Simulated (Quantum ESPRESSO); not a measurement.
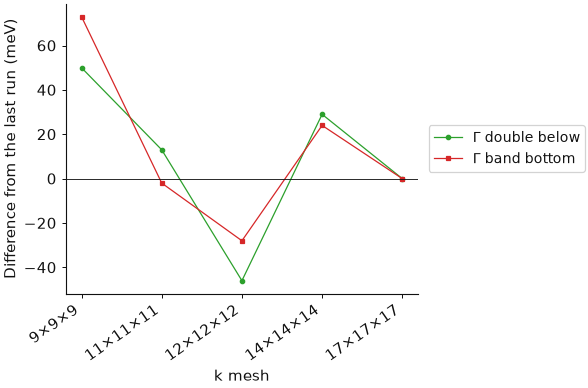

Levels of fcc Rh, space group Fm-3m (No. 225), 1 atom in the primitive cell (cubic a = 3.796 Å), a metal, as the k mesh is raised at fixed smearing. Each is counted from the Fermi level of its run and named by k point, degeneracy (spin aside) and its side in the last run; the band bottom is the lowest valence level above the core-like shells. Method: PBE, SPMS 1.0 PBE, no spin polarisation, no spin-orbit coupling, 952 eV cutoff, cold smearing of 0.1 eV (Quantum ESPRESSO).

How do these levels converge with the mesh?

They move together: their mean lies up to 62 meV from that of the last run, and each level follows the mean within 12 meV. So it is mostly the Fermi level that moves: it is fixed by counting states on the mesh. The last step, from 14×14×14 to 17×17×17, still moves them by up to 29 meV.

| k mesh | Γ double below (eV) | Γ band bottom (eV) |
| --- | --- | --- |
| 9×9×9 | −0.948 | −7.946 |
| 11×11×11 | −0.985 | −8.021 |
| 12×12×12 | −1.044 | −8.047 |
| 14×14×14 | −0.969 | −7.995 |
| 17×17×17 | −0.998 | −8.019 |

Time and hardware: 5 timed runs behind this (PBE single point) needed 7.2 to 33 s of wall time each (median 15 s), on one thread of Arm Neoverse V1. Launch command: `OMP_NUM_THREADS=1 pw.x -in pw.in > pw.out`. The hosts were shared with other jobs. The version of Quantum ESPRESSO was 7.5.
